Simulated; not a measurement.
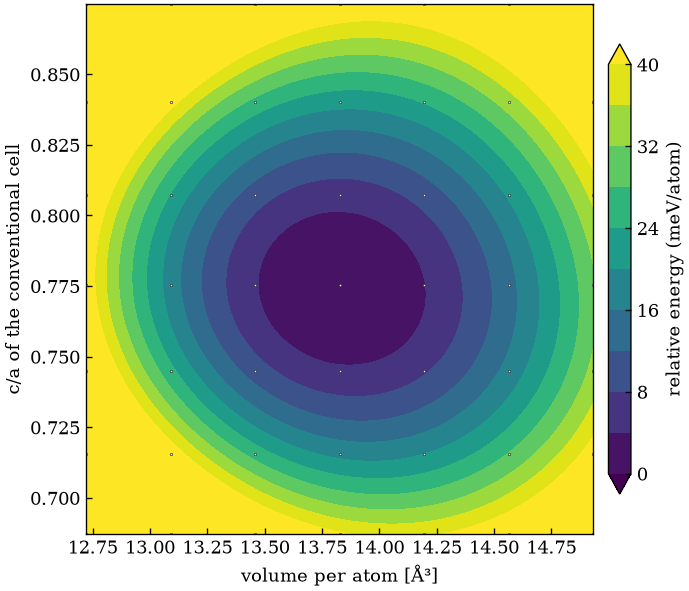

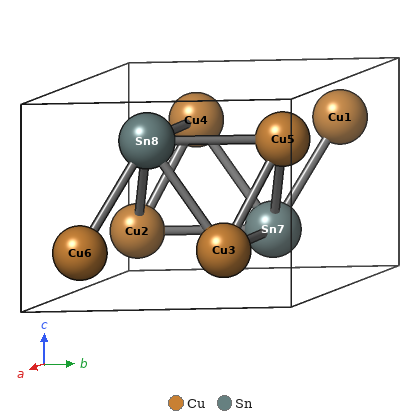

Energy landscape of Cu₃Sn (P6_3/mmc, No. 194; 8 atoms in the cell). The energy is mapped over volume and the cell's shape. Coordinates scanned: (1) volume per atom; (2) c/a of the conventional cell. Nothing is relaxed (fractional coordinates fixed). Grid: 7 × 7 points. Points are written as (first, second). Energies are in meV/atom, from the lowest grid point. These are results of DFT PBEsol, scalar-relativistic, plane waves, PAW, not measurements. Settings: cutoff 520 eV, k-mesh 9×9×10 in the order of the run's cell vectors, gaussian smearing 0.15 eV, no spin polarisation.

The picture shows filled contours, dots at the grid points, one colour for all values above the top of the scale. Between grid points the surface is interpolated. The second picture is the structure at the lowest point

Q: Describe this landscape.

A: The lowest grid point is at (13.826 Å³, 0.775). It is the only kind of minimum in the scanned range. The highest grid point, (12.720 Å³, 0.687), lies 103 meV/atom above the lowest. Round the minimum the two coordinates are weakly coupled (coupling 0.07 in units of the two stiffnesses).

The values on the grid:

```tsv
c/a of the conventional cell ↓, volume per atom →	12.720	13.089	13.457	13.826	14.195	14.563	14.932
0.875	100	71	53	45	45	53	67
0.840	68	42	27	22	24	34	50
0.807	49	24	10	6	10	20	37
0.775	43	18	4	0	4	15	31
0.745	52	25	10	5	8	17	33
0.716	73	44	26	19	20	28	43
0.687	103	71	51	41	39	45	58
```

The input of one point:

```yaml
crystal:
  lattice:
    - [5.4816641688, 0.0, 0.0]
    - [-2.7408320844, 4.7472604252, 0.0]
    - [0.0, 0.0, 4.2504408909]
  atoms:
    - { symbol: Cu, position: [0.155752779, 0.844247221, 0.75] }
    - { symbol: Cu, position: [0.311505558, 0.155752779, 0.25] }
    - { symbol: Cu, position: [0.844247221, 0.688494442, 0.25] }
    - { symbol: Cu, position: [0.155752779, 0.311505558, 0.75] }
    - { symbol: Cu, position: [0.688494442, 0.844247221, 0.75] }
    - { symbol: Cu, position: [0.844247221, 0.155752779, 0.25] }
    - { symbol: Sn, position: [0.3333333333, 0.6666666667, 0.25] }
    - { symbol: Sn, position: [0.6666666667, 0.3333333333, 0.75] }
basis:
  ecutwfc: 520.0
kpoints:
  mp_grid: { grid: [9, 9, 10] }
hamiltonian:
  xc: pbesol
  pseudopotentials: { kind: paw, paw: { folder: soft_1 } }
scf:
  occupations: { method: gaussian, width: 0.15 }
output:
  forces: true
  stress: true
  eigenvalues: true
```

Each point was launched as `dft run input.yaml --threads 4 --pin off --max-ram 8192MiB --backend cpu --events-out ev --progress --plain --runs-dir out`. Time for the 49 points that were run: 28 min on 4 threads of Arm Neoverse N1, on a shared host.
